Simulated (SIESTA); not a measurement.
**A series of single points on CuO**

System: CuO (C2/c, 4 atoms in the cell).
Method: Kohn-Sham DFT of a periodic cell, PBE, PseudoDojo 0.4 standard, converted to PSML, no spin polarisation (SIESTA 5.4.2).

The 7 runs differ only in the geometry, by an even scaling of the cell at fixed fractional positions. The structure derives from an entry of the Crystallography Open Database.

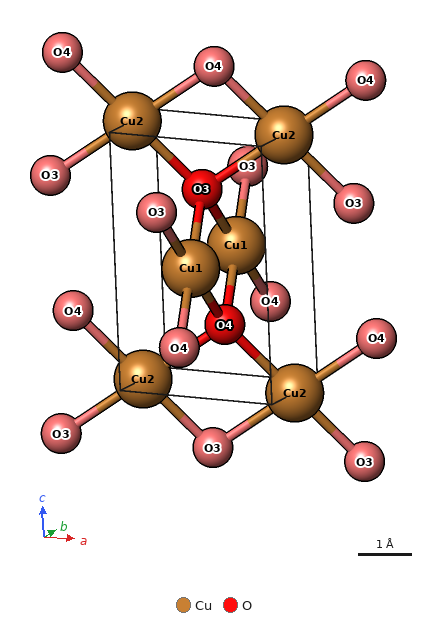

Figure 1. The structure of run 4 (ball-and-stick view of the cell of the calculation, seen slightly off an axis; neighbours outside the cell are drawn fainter; atoms are numbered from 1 in the order of the input). An atom can appear more than once, as a periodic image.

### The input of run 4
```
SystemName                      Tenorite
SystemLabel                     CuO
NumberOfSpecies                 2
NumberOfAtoms                   4
%block ChemicalSpeciesLabel
  1  29 Cu
  2   8 O
%endblock ChemicalSpeciesLabel

UseStructFile                   true

%block kgrid.MonkhorstPack
   10   0   0  0.0
    0  10   0  0.0
    0   0   5  0.0
%endblock kgrid.MonkhorstPack
XC.Functional                   GGA
XC.Authors                      PBE
PAO.BasisSize                   DZP
PAO.EnergyShift                 0.003 Ry
Mesh.Cutoff                     800 Ry
OccupationFunction              FD
ElectronicTemperature           0.05 eV
MaxSCFIterations                120
SCF.MustConverge                false
SCF.Mixer.Method                Pulay
SCF.Mixer.Weight                0.25
SCF.Mixer.History               8
SCF.DM.Tolerance                5.0e-05
SCF.H.Tolerance                 1.0e-03 eV
WriteForces                     true
Charge.Mulliken                 end
%block PAO.Basis
  Cu 5
  n=3 0 2
    2.369 0.000
  n=4 0 2
    7.268 0.000
  n=3 1 2
    2.657 0.000
  n=4 1 1
    7.268
  n=3 2 2
    4.927 0.000
%endblock PAO.Basis
```

### File CuO.STRUCT_IN of run 4
```
   2.3418500000    -1.7113000000     0.0000000000
   2.3418500000     1.7113000000     0.0000000000
  -0.8500274268     0.0000000000     5.0578693947
4
1  29    0.5000000000     0.0000000000     0.5000000000
1  29    0.0000000000     0.5000000000     0.0000000000
2   8    0.4184000000     0.5816000000     0.7500000000
2   8    0.5816000000     0.4184000000     0.2500000000
```

Command:
```bash
siesta CuO.fdf > CuO.out 2>&1
```

Lattice vectors (Å) and fractional positions of run 4:
```
   2.341850   -1.711300    0.000000
   2.341850    1.711300    0.000000
  -0.850027    0.000000    5.057869
Cu  0.500000 -0.000000  0.500000
Cu  0.000000  0.500000  0.000000
O   0.418400  0.581600  0.750000
O   0.581600  0.418400  0.250000
```

Run 2 differs from it as follows:
```diff
-   2.3418500000    -1.7113000000     0.0000000000
-   2.3418500000     1.7113000000     0.0000000000
-  -0.8500274268     0.0000000000     5.0578693947
+   2.3101994985    -1.6881714891     0.0000000000
+   2.3101994985     1.6881714891     0.0000000000
+  -0.8385391614     0.0000000000     4.9895114286
```

### Results, with one run withheld

```tsv
run	volume per atom (Å³)	free energy per atom, from the lowest run given (meV)	pressure (GPa)
1	9.527	59.59	20.53
2	9.730	?	?
3	9.932	20.06	11.03
4	10.135	8.75	6.96
5	10.338	2.25	3.40
6	10.540	0.00	0.19
7	10.743	1.66	−2.75
```

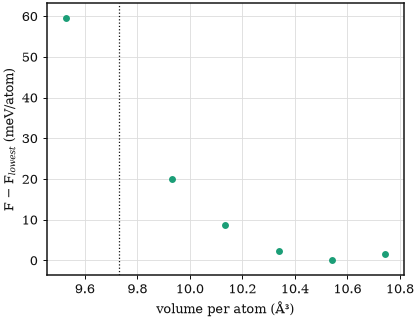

Figure 2. Free energy per atom of the runs given; the dotted line marks run 2.

What should run 2 give?

A cubic polynomial in V^(−2/3) (the Birch–Murnaghan form), fitted to the 6 runs given, misses them by at most 0.03 meV per atom. With x = V^(−2/3) − 0.21277 Å⁻², it reads F = 6.5539 + 2676.2 x + 2.7738e+05 x² + 6.4746e+05 x³ (meV per atom). At run 2 it gives 36.75 meV per atom, and the run itself gives 36.83. The slope of the fit gives a pressure −dF/dV of 15.53 GPa there, and the run prints 15.55 GPa. The fit has its minimum at 10.552 Å³ per atom, where V d²F/dV² gives 156 GPa. Cell shape and fractional positions are held, so this is the stiffness under even scaling; the relaxed bulk modulus wasn't computed.

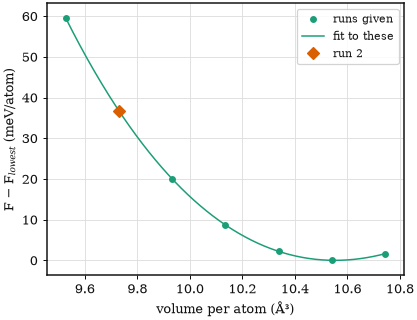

Figure 3. The fit and the withheld run.

### Some lines of the output (run 2)
```
[...]
outcell: Cell volume (Ang**3)        :     38.9183
stepf: Fermi-Dirac step function
siesta: Etot    =    -11173.710673
siesta: FreeEng =    -11173.748670
        iscf     Eharris(eV)        E_KS(eV)     FreeEng(eV)     dDmax    Ef(eV) dHmax(eV)
siesta: E_KS(eV) =           -11215.3468
siesta: E_KS - E_eggbox =    -11215.3468
siesta: Etot    =    -11215.346802
siesta: FreeEng =    -11215.365609
siesta:         Fermi =      -3.360141
siesta: Cell volume =         38.918318 Ang**3
    Orbital volume contribution        =           2.204335 eV
```

Notes: Points of doubt noted for this run: mulliken charges of long orbitals. The run has no spin polarisation, so a magnetic state may lie lower. With a small basis of atomic orbitals these values can differ much from converged plane-wave results.

Cost: 7 timed runs behind this (PBE single point; inputs of 4 atoms) took 55 to 63 s of wall time each (median 59 s), on one thread of Arm Neoverse V1. Launch command of the longest: `siesta < CuO.fdf > CuO.out 2>&1`. The hosts were shared, so the times are rough.
